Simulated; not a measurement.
# A series of single points on WC

System: WC (P-6m2, 2 atoms in the cell).
Method: Kohn-Sham DFT of a periodic cell, B3LYP, built-in PAW, no spin polarisation.

The 5 runs differ only in the geometry, by an even scaling of the cell at fixed fractional positions. The structure derives from an entry of the Crystallography Open Database.

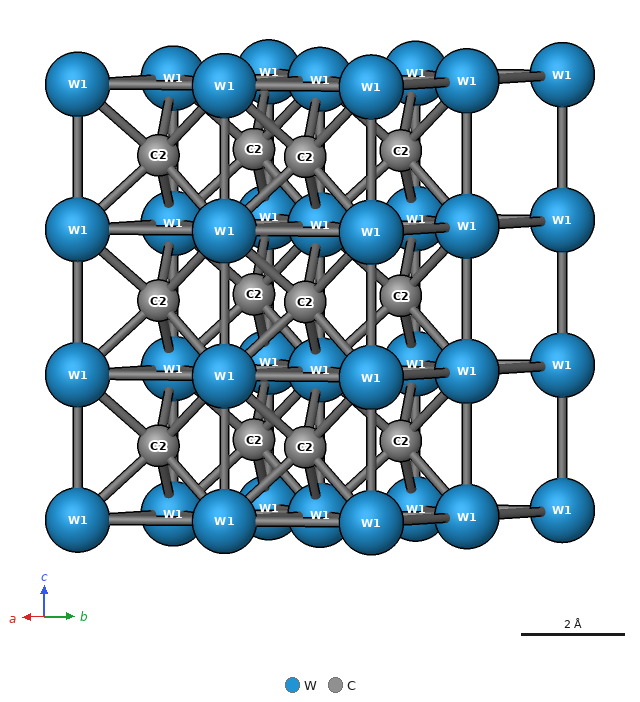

Figure 1. The structure of run 3 (ball-and-stick view of the cell of the calculation, repeated 2 × 2 × 3, seen at an oblique angle; atoms are numbered from 1 in the order of the input).

**Input of run 3**
```yaml
crystal:
  lattice:
    - [2.9065, 0.0, 0.0]
    - [-1.45325, 2.5171028361, 0.0]
    - [0.0, 0.0, 2.8366]
  atoms:
    - { symbol: W, position: [0.0, 0.0, 0.0] }
    - { symbol: C, position: [0.6666666667, 0.3333333333, 0.5] }
hamiltonian:
  xc: b3lyp
  pseudopotentials: { kind: paw }
kpoints:
  mp_grid: { grid: [5, 5, 5] }
scf:
  occupations: { method: fermi_dirac, width: 0.05 }
output:
  forces: true
  stress: true
  eigenvalues: true
  write_density: true
  write_potential: true
  elf: true
  volumetric_format: npy
```

Command:
```bash
dft run input.yaml --threads 2 --pin off --max-ram 5632MiB --backend cpu --events-out ev --progress --plain --runs-dir out
```

Run 4 differs from it as follows:
```diff
-    - [2.9065, 0.0, 0.0]
-    - [-1.45325, 2.5171028361, 0.0]
-    - [0.0, 0.0, 2.8366]
+    - [2.9257489053, 0.0, 0.0]
+    - [-1.4628744527, 2.5337728771, 0.0]
+    - [0.0, 0.0, 2.8553859779]
```

**Results, with one run withheld**

| run | volume per atom (Å³) | free energy per atom, from the lowest run given (meV) | pressure (GPa) |
| --- | --- | --- | --- |
| 1 | 9.961 | 46.27 | 27.72 |
| 2 | 10.169 | 17.00 | 17.70 |
| 3 | 10.376 | 0.00 | 8.67 |
| 4 | 10.584 | ? | ? |
| 5 | 10.999 | 11.45 | −13.44 |

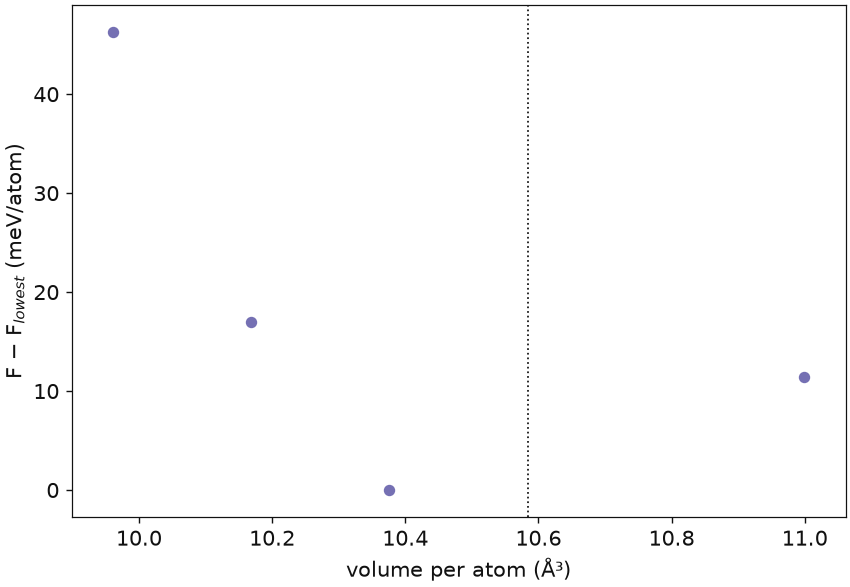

Figure 2. Free energy per atom of the runs given; the dotted line marks run 4.

Estimate the energy of run 4 from the others.

A quadratic polynomial in V^(−2/3) (the Birch–Murnaghan form), fitted to the 4 runs given, misses them by at most 0.02 meV per atom. With x = V^(−2/3) − 0.21036 Å⁻², it reads F = 0.64937 + 4238.8 x + 6.8085e+05 x² (meV per atom). At run 4 it gives −5.92 meV per atom, and the run itself gives −5.91. The slope of the fit gives a pressure −dF/dV of 0.56 GPa there, and the run prints 0.53 GPa. The fit has its minimum at 10.599 Å³ per atom, where V d²F/dV² gives 393 GPa. Cell shape and fractional positions are held, so this is the stiffness under even scaling; the relaxed bulk modulus wasn't computed.

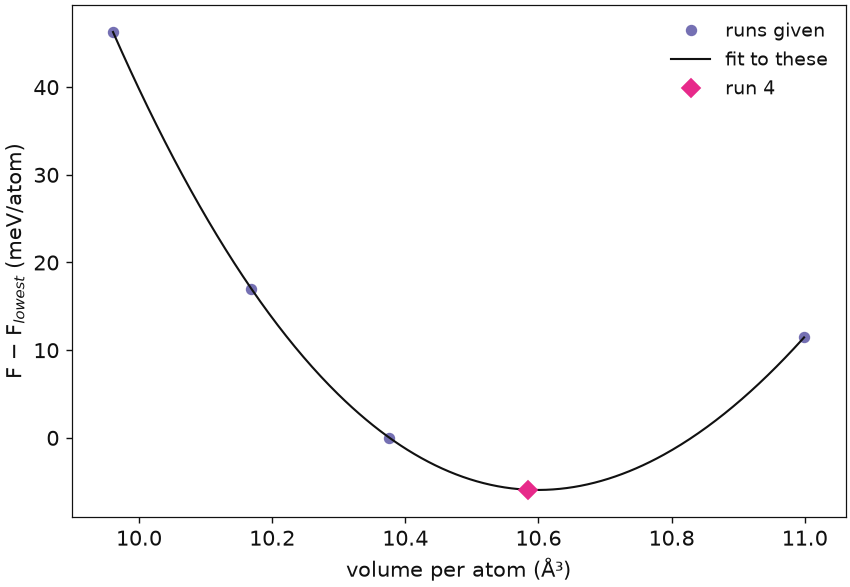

Figure 3. The fit and the withheld run.

**Output, shortened to warnings, some set-up lines, iterations and results (run 4)**
```
Warning: output.stress: scf.convergence.dr2_threshold = 1e-7 eV (the SCF's general default) is looser than the 2e-10 eV advised for a printed stress (1e-10 eV for each atom of the cell: 2). What an SCF threshold leaves in a stress goes as its square root, and in the free energy as the threshold itself, and one threshold admits the most on a small cell: of the crystals measured, under no hybrid …
Warning: output.stress: scf.exx.energy_threshold = 1e-6 eV is looser than the 2e-8 eV advised for a stress under a hybrid functional (1e-8 eV for each atom of the cell: 2). Every SCF of the exchange loop can meet its threshold on dr2 while the loop round them stops early: no threshold on dr2 bounds what that leaves in the stress. Set scf.exx.energy_threshold to 2e-8 eV or tighter. The threshold …
Basis set: ecut = 420 eV, 405 PW (Γ), exchange–correlation on 40×40×40 points (8 copies of the dense FFT grid, shifted against one another)
Symmetry: 12 space group operations
k-points: 15 of 125 (time reversal used)
Initial density: superposition of atomic densities (neutral atoms: chi_scale 0, normalization atom), corrected by the library's trained network
[...]
SCF iter   1: F=—  HF=-10650.440524 eV  |F-HF|=—  |Δ(HF+E_count)|=         —  Δρ=2.26e-2  dr2=1.06e-1  ethr=1.77e-3  ⟨swp⟩=4.7  Hψ=747  notcnv=0
SCF iter   2: F=—  HF=-10650.419962 eV  |F-HF|=—  |Δ(HF+E_count)|=   2.06e-2  Δρ=8.39e-3  dr2=1.46e-2  ethr=5.90e-4  ⟨swp⟩=2.2  Hψ=391  notcnv=0
SCF iter   3: F=—  HF=-10650.418283 eV  |F-HF|=—  |Δ(HF+E_count)|=   1.68e-3  Δρ=9.11e-4  dr2=4.59e-5  ethr=2.57e-7  ⟨swp⟩=2.9  Hψ=818  notcnv=0
SCF iter   4: F=—  HF=-10650.418346 eV  |F-HF|=—  |Δ(HF+E_count)|=   6.36e-5  Δρ=2.77e-4  dr2=4.24e-6  ethr=2.55e-7  ⟨swp⟩=3.0  Hψ=384  notcnv=0
SCF iter   5: F=-10650.418355 eV  HF=-10650.418355 eV  |F-HF|=1.77e-8  |Δ(HF+E_count)|=   8.47e-6  Δρ=1.67e-5  dr2=4.87e-8  ethr=2.35e-8  ⟨swp⟩=3.0  Hψ=409  notcnv=0
[... 7 lines ...]
SCF 2 stopped early in 6 iterations: F = -10649.483027 eV  dr2 = 3.40e-6
SCF iter   1: F=—  HF=-10649.483045 eV  |F-HF|=—  |Δ(HF+E_count)|=         —  Δρ=4.21e-5  dr2=1.97e-7  ethr=3.07e-7  ⟨swp⟩=3.5  Hψ=461  notcnv=0
SCF iter   2: F=—  HF=-10649.483045 eV  |F-HF|=—  |Δ(HF+E_count)|=   1.41e-7  Δρ=2.45e-5  dr2=1.12e-7  ethr=9.37e-10  ⟨swp⟩=3.3  Hψ=474  notcnv=0
SCF iter   3: F=-10649.483045 eV  HF=-10649.483045 eV  |F-HF|=5.97e-10  |Δ(HF+E_count)|=   2.69e-8  Δρ=8.14e-6  dr2=5.15e-9  ethr=5.77e-10  ⟨swp⟩=3.0  Hψ=357  notcnv=0
SCF 3 converged in 3 iterations: F = -10649.483045 eV  dr2 = 5.15e-9
  Residual-converged pass: ⟨swp⟩=3.0  Hψ=452  notcnv=0  max |occ|·‖R‖ = 2.0e-6 eV (tolerance 2.4e-6 eV)  dr2=5.05e-9  dr2_onsite=5.20e-10  max |Δocc| = 2.5e-15
hybrid outer 2: dexx = +1.950e-7 eV, tail = 1.31e-8 eV, Δε = 1.73e-3 eV (about 7.13e-5 eV left of the loop's levels)
hybrid SCF converged: 2 outer / 9 inner (+5 warm-up), last move |dexx| = 1.95e-7 eV, tail = 1.31e-8 eV
Stability not checked: this state was not tested for a lower state beside it, because the functional holds exact exchange (a hybrid, or Hartree-Fock), whose exchange loop this test does not read (fock_operator; see scf.lower_state_search)
Free energy (F): -10649.483045 eV
Frozen-core exchange: fock
Harris-Foulkes:  -10649.483045 eV  (|F-HF|=5.97e-10)
Internal energy: -10649.483042 eV  (E = F + TS)
E sigma→0 (E₀):  -10649.483044 eV
Entropy (-TS):   -0.000003 eV (-0.001 meV/atom)
Fermi energy:    20.500339 eV
--- Per-component energies (eV) ---
  E_band       = -95.244934
  E_kinetic    = 540.658210
  E_local      = -677.959306  (includes V_loc(G=0)·N_el)
  E_nonlocal   = 26.998142
  E_hartree    = 237.562695
  E_xc         = -256.724022
  E_vxc        = -241.898438  (∫ρ·V_xc dr)
  E_exx        = -45.562911  (= α·E_x^exact, valence–valence)
  E_paw        = -8687.808085  (= ΣΔE_a)
  E_vpaw       = -127.042967  (= ΣTr[D̂ρ^β])
  E_aug_tail   = -0.000035  (compensation charges beyond the density's cutoff)
  E_ewald      = -1784.441803
  E_core_change = -2.205926  (= ΣΔE_core)
  E_smearing   = -0.000003  (= −TS)
  E_closure    = -0.000000  (closes the sum)
  Σ components = -10649.483045   (vs F -10649.483045, Δ=-1.82e-12)
--- Forces (eV/Å), atoms counted from 1 ---
  atom   1  W      0.00000000     0.00000000     0.00000000
  atom   2  C      0.00000000    -0.00000000     0.00000000
  max |Σ_I F_I| component: 2.31e-16 eV/Å
--- Stress (GPa, compression-positive) ---
        2.665006       0.000000       0.000000
       -0.000000       2.665006       0.000000
        0.000000       0.000000      -3.753598
  P = ⅓ Tr σ = 0.5255 GPa (5.255 kbar)
```

Warnings of the run: the exchange loop's threshold is looser than advised for the stress; the SCF threshold is looser than advised for the printed stress. Points of doubt noted for this run: forces on files of another functional. Spin–orbit coupling is left out, which matters for W. The k-point mesh may be coarse for a cell of this size, so the results may not be converged.

Run times: 5 timed runs behind this (B3LYP single point; inputs of 2 atoms) took 7.5 to 11 s of wall time each (median 8.8 s), on 2 threads of Arm Neoverse V1. The hosts were shared with other jobs. The program was a development build.
